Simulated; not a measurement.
**CaP2Rh2: single points about a listed cell**

A set of self-consistent runs on CaP2Rh2 under moves of single atoms, further strains and shifts, swapped elements, distortions that keep the symmetry, to map its energy surface near the listed cell.

Program: an electronic-structure code. Level of theory: DFT PBEsol, scalar-relativistic, plane waves, PAW. These are calculated values, not measurements.

## (1) The system as given

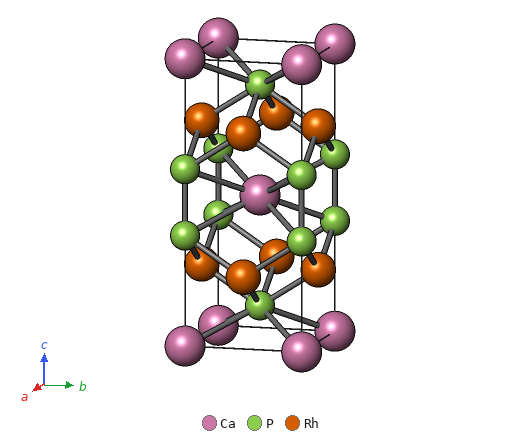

Start, viewed slightly off an axis; calcium pink, phosphorus green, rhodium orange. Atoms on the faces are drawn again on the opposite ones. The cell drawn here is the conventional one.

Structure file:

```cif
data_structure
_symmetry_space_group_name_H-M 'I4/mmm'
_symmetry_Int_Tables_number 139
_cell_length_a 4.0156
_cell_length_b 4.0156
_cell_length_c 9.6674
_cell_angle_alpha 90.000
_cell_angle_beta 90.000
_cell_angle_gamma 90.000
_cell_volume 155.88
loop_
_atom_site_label
_atom_site_type_symbol
_atom_site_symmetry_multiplicity
_atom_site_Wyckoff_symbol
_atom_site_fract_x
_atom_site_fract_y
_atom_site_fract_z
_atom_site_occupancy
Ca1 Ca 2 a 0.00000 0.00000 0.00000 1
P1 P 4 e 0.50000 0.50000 0.11553 1
Rh1 Rh 4 d 0.00000 0.50000 0.25000 1
```

The structure comes from the Materials Project (structure only).

## (2) The listed cell as it stands

Input file input.yaml:

```yaml
crystal:
  lattice:
    - [-2.007776695, 2.007776695, 4.8337190747]
    - [2.007776695, -2.007776695, 4.8337190747]
    - [2.007776695, 2.007776695, -4.8337190747]
  atoms:
    - { symbol: Ca, position: [0.0, 0.0, 0.0] }
    - { symbol: P, position: [0.61553446, 0.61553446, 0.0] }
    - { symbol: P, position: [0.38446554, 0.38446554, 0.0] }
    - { symbol: Rh, position: [0.75, 0.25, 0.5] }
    - { symbol: Rh, position: [0.25, 0.75, 0.5] }
basis:
  ecutwfc: 420
kpoints:
  mp_grid: { grid: [12, 12, 12] }
hamiltonian:
  xc: pbesol
scf:
  occupations: { method: gaussian, width: 0.1 }
output:
  forces: true
  stress: true
  eigenvalues: true
  populations: true
```

Standard output, shortened:

```text
Warning: RAYON_NUM_THREADS=1 ignored (pool sized by the plan → 1); use --threads N
[...]
Pseudopotentials: kind: paw
Pseudopotential: Ca, paw, valence charge 10, recommended cutoff 420 eV (normal), Ca.paw
Pseudopotential: P, paw, valence charge 5, recommended cutoff 420 eV (normal), P.paw
Pseudopotential: Rh, paw, valence charge 17, recommended cutoff 420 eV (normal), Rh.paw
Functional definition: PBEsol
[...]
Crystal: 5 atoms, lattice volume = 77.942 Å³
Basis set: ecut = 420 eV, 1509 PW (Γ), exchange–correlation on 80×80×80 points (8 copies of the dense FFT grid, shifted against one another)
Bands: 33, of which v1, the nominal top of the filled ones, is band 27 counted from 1 (26 counted from 0)
Symmetry: 16 space group operations
Space group: I4/mmm (ITA 139), of the structure as read, at distance tolerance 4.3e-5 Å
k-points: 163 of 1728
[...]
SCF iter   1: F=—  HF=-15956.519659 eV  |F-HF|=—  |Δ(HF+E_count)|=         —  Δρ=6.46e-3  dr2=2.76e-2  ethr=1.77e-3  ⟨swp⟩=7.4  Hψ=24896  notcnv=0
[...]
SCF iter   7: F=-15956.512185 eV  HF=-15956.512185 eV  |F-HF|=1.68e-8  |Δ(HF+E_count)|=   2.41e-7  Δρ=5.35e-6  dr2=3.28e-8  ethr=1.85e-10  ⟨swp⟩=7.8  Hψ=26392  notcnv=0
[...]
SCF converged after 7 iterations
Free energy (F): -15956.512185 eV
[...]
E sigma→0 (E₀):  -15956.503379 eV
Entropy (-TS):   -0.017613 eV (-3.523 meV/atom)
Fermi energy:    15.080998 eV
[...]
--- Forces (eV/Å), atoms counted from 1 ---
  atom   1  Ca    -0.00000000     0.00000000     0.00000000
  atom   2  P     -0.00000000    -0.00000000     0.25251515
  atom   3  P     -0.00000000    -0.00000000    -0.25251515
  atom   4  Rh     0.00000000     0.00000000     0.00000000
  atom   5  Rh     0.00000000     0.00000000     0.00000000
[...]
--- Stress (GPa, compression-positive) ---
       -3.500465       0.000000       0.000000
        0.000000      -3.500465       0.000000
        0.000000       0.000000      -2.487817
  P = ⅓ Tr σ = -3.1629 GPa (-31.629 kbar)
--- Band table (eV; the first three rows and the last of 163) ---
[...]
--- Löwdin populations: 5 sites ---
  site symbol       q [e]
     0     Ca      8.4528
     1      P      5.2651
     2      P      5.2651
     3     Rh     17.0388
     4     Rh     17.0388
  spilling = 0.017395 (of n_electrons = 54.000000)
```

It took 23 s on 1 thread of an x86-64 CPU, shared host; peak memory 0.64 GiB.

Per atom:

| atom | Löwdin electrons |
| --- | --- |
| Ca1 | 8.45 |
| P2 | 5.27 |
| P3 | 5.27 |
| Rh4 | 17.04 |
| Rh5 | 17.04 |

The Löwdin counts miss 0.94 of the 54 electrons, which the atomic orbitals do not span, so they are no charges.

## (3) A change within the space group

Against the listed cell: strain xx, yy, zz, yz, xz, xy = -1.8, -1.8, +7.2, +0.0, +0.0, +0.0 %; atoms moved by 0.10 Å root mean square, at most 0.16 Å.

Input file input.yaml:

```yaml
crystal:
  lattice:
    - [-1.9726205251, 1.9726205251, 5.1841153704]
    - [1.9726205251, -1.9726205251, 5.1841153704]
    - [1.9726205251, 1.9726205251, -5.1841153704]
  atoms:
    - { symbol: Ca, position: [0.0, 0.0, 0.0] }
    - { symbol: P, position: [0.5991791567, 0.5991791567, 0.0] }
    - { symbol: P, position: [0.4008208433, 0.4008208433, 0.0] }
    - { symbol: Rh, position: [0.75, 0.25, 0.5] }
    - { symbol: Rh, position: [0.25, 0.75, 0.5] }
basis:
  ecutwfc: 420
kpoints:
  mp_grid: { grid: [12, 12, 12] }
hamiltonian:
  xc: pbesol
scf:
  occupations: { method: gaussian, width: 0.1 }
output:
  forces: true
  stress: true
  eigenvalues: true
```

Standard output, shortened:

```text
Warning: RAYON_NUM_THREADS=1 ignored (pool sized by the plan → 1); use --threads N
[...]
Pseudopotentials: kind: paw
Pseudopotential: Ca, paw, valence charge 10, recommended cutoff 420 eV (normal), Ca.paw
Pseudopotential: P, paw, valence charge 5, recommended cutoff 420 eV (normal), P.paw
Pseudopotential: Rh, paw, valence charge 17, recommended cutoff 420 eV (normal), Rh.paw
Functional definition: PBEsol
[...]
Crystal: 5 atoms, lattice volume = 80.690 Å³
Basis set: ecut = 420 eV, 1597 PW (Γ), FFT grids on a1+a3, a2+a3, a3, exchange–correlation on 54×54×80 points (8 copies of the dense FFT grid, shifted against one another)
Bands: 33, of which v1, the nominal top of the filled ones, is band 27 counted from 1 (26 counted from 0)
Symmetry: 16 space group operations
Space group: I4/mmm (ITA 139), of the structure as read, at distance tolerance 4.3e-5 Å
k-points: 163 of 1728
[...]
SCF iter   1: F=—  HF=-15955.651625 eV  |F-HF|=—  |Δ(HF+E_count)|=         —  Δρ=6.10e-3  dr2=2.60e-2  ethr=1.77e-3  ⟨swp⟩=7.9  Hψ=26029  notcnv=0
[...]
SCF iter   7: F=-15955.644794 eV  HF=-15955.644794 eV  |F-HF|=1.21e-8  |Δ(HF+E_count)|=   1.49e-7  Δρ=4.73e-6  dr2=1.89e-8  ethr=1.85e-10  ⟨swp⟩=8.8  Hψ=26413  notcnv=0
[...]
SCF converged after 7 iterations
Free energy (F): -15955.644794 eV
[...]
E sigma→0 (E₀):  -15955.639626 eV
Entropy (-TS):   -0.010335 eV (-2.067 meV/atom)
Fermi energy:    14.090275 eV
[...]
--- Forces (eV/Å), atoms counted from 1 ---
  atom   1  Ca    -0.00000000    -0.00000000    -0.00000000
  atom   2  P     -0.00000000    -0.00000000     3.98544138
  atom   3  P      0.00000000    -0.00000000    -3.98544138
  atom   4  Rh     0.00000000     0.00000000    -0.00000000
  atom   5  Rh    -0.00000000     0.00000000     0.00000000
[...]
--- Stress (GPa, compression-positive) ---
       -6.425327       0.000000       0.000000
        0.000000      -6.425327      -0.000000
        0.000000      -0.000000     -13.913541
  P = ⅓ Tr σ = -8.9214 GPa (-89.214 kbar)
--- Band table (eV; the first three rows and the last of 163) ---
[...]
```

It took 17 s on 1 thread of an x86-64 CPU, shared host; peak memory 0.62 GiB.

## (4) Substitution of an element, cell strained: Ca → Sr, first probe

The change: Sr takes all sites of Ca, and lengths are scaled by 1.017 as a first guess of the size; strain xx, yy, zz, yz, xz, xy = -1.0, -1.0, -4.0, +0.0, +0.0, +0.0 %; atoms moved by 0.03 Å root mean square, at most 0.05 Å.

Input file input.yaml:

```yaml
crystal:
  lattice:
    - [-2.0220946213, 2.0220946213, 4.7207251683]
    - [2.0220946213, -2.0220946213, 4.7207251683]
    - [2.0220946213, 2.0220946213, -4.7207251683]
  atoms:
    - { symbol: Sr, position: [0.0, 0.0, 0.0] }
    - { symbol: P, position: [0.610627869, 0.610627869, 0.0] }
    - { symbol: P, position: [0.389372131, 0.389372131, 0.0] }
    - { symbol: Rh, position: [0.75, 0.25, 0.5] }
    - { symbol: Rh, position: [0.25, 0.75, 0.5] }
basis:
  ecutwfc: 420
kpoints:
  mp_grid: { grid: [6, 6, 6] }
hamiltonian:
  xc: pbesol
scf:
  occupations: { method: gaussian, width: 0.1 }
output:
  forces: true
  stress: true
  eigenvalues: true
```

Standard output, shortened:

```text
Warning: RAYON_NUM_THREADS=1 ignored (pool sized by the plan → 1); use --threads N
[...]
Pseudopotentials: kind: paw
Pseudopotential: Sr, paw, valence charge 10, recommended cutoff 420 eV (normal), Sr.paw
Pseudopotential: P, paw, valence charge 5, recommended cutoff 420 eV (normal), P.paw
Pseudopotential: Rh, paw, valence charge 17, recommended cutoff 420 eV (normal), Rh.paw
Functional definition: PBEsol
[...]
Crystal: 5 atoms, lattice volume = 77.210 Å³
Basis set: ecut = 420 eV, 1491 PW (Γ), exchange–correlation on 80×80×80 points (8 copies of the dense FFT grid, shifted against one another)
Bands: 33, of which v1, the nominal top of the filled ones, is band 27 counted from 1 (26 counted from 0)
Symmetry: 16 space group operations
Space group: I4/mmm (ITA 139), of the structure as read, at distance tolerance 4.3e-5 Å
k-points: 30 of 216
[...]
SCF iter   1: F=—  HF=-17654.380682 eV  |F-HF|=—  |Δ(HF+E_count)|=         —  Δρ=7.75e-3  dr2=4.39e-2  ethr=1.77e-3  ⟨swp⟩=8.0  Hψ=4876  notcnv=0
[...]
SCF iter   7: F=-17654.371751 eV  HF=-17654.371751 eV  |F-HF|=1.31e-8  |Δ(HF+E_count)|=   3.19e-7  Δρ=4.92e-6  dr2=2.16e-8  ethr=1.85e-10  ⟨swp⟩=9.3  Hψ=5488  notcnv=0
[...]
SCF converged after 7 iterations
Free energy (F): -17654.371751 eV
[...]
E sigma→0 (E₀):  -17654.362765 eV
Entropy (-TS):   -0.017972 eV (-3.594 meV/atom)
Fermi energy:    16.070846 eV
[...]
--- Forces (eV/Å), atoms counted from 1 ---
  atom   1  Sr    -0.00000000     0.00000000     0.00000000
  atom   2  P     -0.00000000    -0.00000000     1.85031198
  atom   3  P      0.00000000     0.00000000    -1.85031198
  atom   4  Rh     0.00000000     0.00000000    -0.00000000
  atom   5  Rh    -0.00000000     0.00000000     0.00000000
[...]
--- Stress (GPa, compression-positive) ---
        2.420132      -0.000000       0.000000
       -0.000000       2.420132       0.000000
        0.000000      -0.000000      12.605549
  P = ⅓ Tr σ = 5.8153 GPa (58.153 kbar)
--- Band table (eV; the first three rows and the last of 30) ---
[...]
```

Wall time 4 s (1 thread of an x86-64 CPU, shared host); peak memory 0.46 GiB.

## (5) Substitution of an element, cell strained: Ca → Sr

Edit input.yaml of step 4 so:

```diff
@@ -14,3 +14,3 @@
 kpoints:
-  mp_grid: { grid: [6, 6, 6] }
+  mp_grid: { grid: [12, 12, 12] }
 hamiltonian:
@@ -23 +23,2 @@
   eigenvalues: true
+  populations: true
```

Standard output, shortened:

```text
Warning: RAYON_NUM_THREADS=1 ignored (pool sized by the plan → 1); use --threads N
[...]
Pseudopotentials: kind: paw
Pseudopotential: Sr, paw, valence charge 10, recommended cutoff 420 eV (normal), Sr.paw
Pseudopotential: P, paw, valence charge 5, recommended cutoff 420 eV (normal), P.paw
Pseudopotential: Rh, paw, valence charge 17, recommended cutoff 420 eV (normal), Rh.paw
Functional definition: PBEsol
[...]
Crystal: 5 atoms, lattice volume = 77.210 Å³
Basis set: ecut = 420 eV, 1491 PW (Γ), exchange–correlation on 80×80×80 points (8 copies of the dense FFT grid, shifted against one another)
Bands: 33, of which v1, the nominal top of the filled ones, is band 27 counted from 1 (26 counted from 0)
Symmetry: 16 space group operations
Space group: I4/mmm (ITA 139), of the structure as read, at distance tolerance 4.3e-5 Å
k-points: 163 of 1728
[...]
SCF converged after 7 iterations
Free energy (F): -17654.366909 eV
[...]
E sigma→0 (E₀):  -17654.358411 eV
Entropy (-TS):   -0.016994 eV (-3.399 meV/atom)
Fermi energy:    16.066594 eV
[...]
--- Forces (eV/Å), atoms counted from 1 ---
  atom   1  Sr    -0.00000000     0.00000000     0.00000000
  atom   2  P     -0.00000000     0.00000000     1.86147000
  atom   3  P      0.00000000     0.00000000    -1.86147000
  atom   4  Rh     0.00000000    -0.00000000    -0.00000000
  atom   5  Rh    -0.00000000     0.00000000     0.00000000
[...]
--- Stress (GPa, compression-positive) ---
        2.445821      -0.000000       0.000000
       -0.000000       2.445821       0.000000
        0.000000      -0.000000      12.692040
  P = ⅓ Tr σ = 5.8612 GPa (58.612 kbar)
--- Band table (eV; the first three rows and the last of 163) ---
[...]
--- Löwdin populations: 5 sites ---
  site symbol       q [e]
     0     Sr      8.4174
     1      P      5.2609
     2      P      5.2609
     3     Rh     17.0695
     4     Rh     17.0695
  spilling = 0.017069 (of n_electrons = 54.000000)
```

Run time: 23 s. Hardware: 1 thread of an x86-64 CPU, shared host; peak memory 0.63 GiB.

By site:

```csv
atom,Löwdin electrons
Sr1,8.42
P2,5.26
P3,5.26
Rh4,17.07
Rh5,17.07
```

The Löwdin counts miss 0.92 of the 54 electrons, which the atomic orbitals do not span, so they are no charges.

[end of part 1 of 2]
